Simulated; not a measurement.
System: ZrO₂, space group Fm-3m (No. 225).

Starting cell:
```
CELL_PARAMETERS angstrom
0.00000 2.53500 2.53500
2.53500 0.00000 2.53500
2.53500 2.53500 0.00000
ATOMIC_POSITIONS crystal
Zr 0.00000 0.00000 0.00000
O 0.25000 0.25000 0.25000
O 0.75000 0.75000 0.75000
```

Computed with an electronic-structure code: homogeneous strain of a crystal along one Voigt pattern with engineering shear, fractional coordinates fixed, by plane-wave density functional theory with PAW datasets, free energies less that of the undisturbed cell, pressure positive in compression; scalar-relativistic. Level: r2SCAN, no spin polarisation.

- wave cutoff: 500 eV
- k mesh: 8×8×8
- occupations: Gaussian
- smearing width: 0.05 eV
- k shift: (0, 0, 0) (mesh steps)
- start: as given
- strain pattern: (0, 0, 1, 0, 0, 0) (xx yy zz yz xz xy with engineering shear)

Predict the energy change, tensile stress summed over the strain pattern, pressure and gap on the k mesh against strain. The strain takes the values −0.1500, −0.1125, −0.0750, −0.0375, 0.0000, 0.0375, 0.0750, 0.1125, 0.1312, 0.1500.

The energy rises on both sides of the starting structure, which is therefore the lowest of these points. The energy change is 599 meV/atom at strain −0.1500 and 334 meV/atom at 0.1500; the lowest computed point is at strain 0.0000 (0 meV/atom), and no other minimum shows. The tensile stress summed over the strain pattern rises from −131 GPa at strain −0.1500 to 62 GPa at 0.1500, and changes sign near 0.006. The pressure falls from 65.8 GPa at strain −0.1500 to −24.4 GPa at 0.1500, and changes sign near 0.012. The gap on the k mesh stays open and runs from 1.439 eV at strain −0.1500 to 1.927 eV at 0.1500, with its largest value, 3.922 eV, at 0.0000.

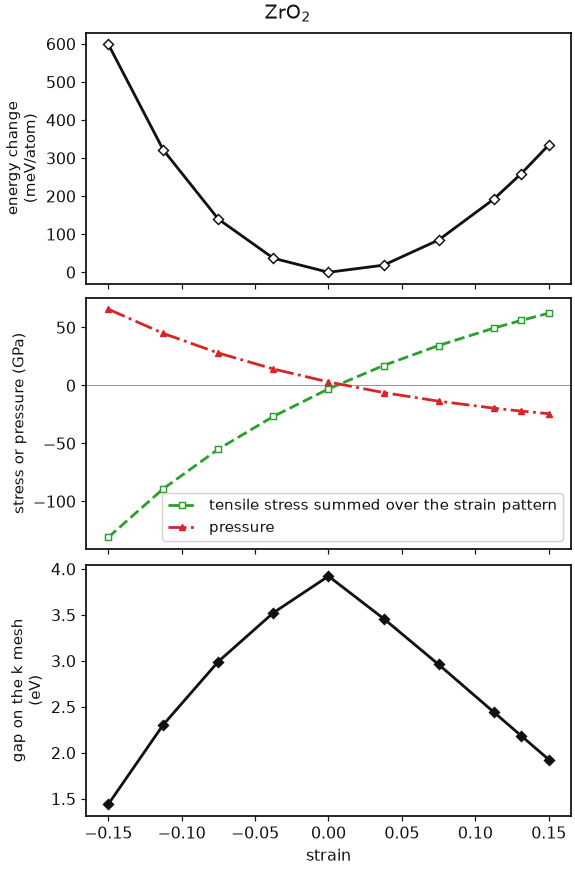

Note: reference crystal is not relaxed.

Cost: 10 of the runs behind this (r2SCAN single point; inputs of 3 atoms) needed 5.4 to 13 s of wall time each (median 6.1 s), on one thread of AMD EPYC 7R43 (Zen 3) or Intel Xeon at 2.5 GHz (Skylake/Cascade Lake). Launch command: `dft run input.yaml --threads 1 --pin off --max-ram 2560MiB --backend cpu --events-out ev --progress --plain --runs-dir out`. The hosts were shared, and the program was a development build.
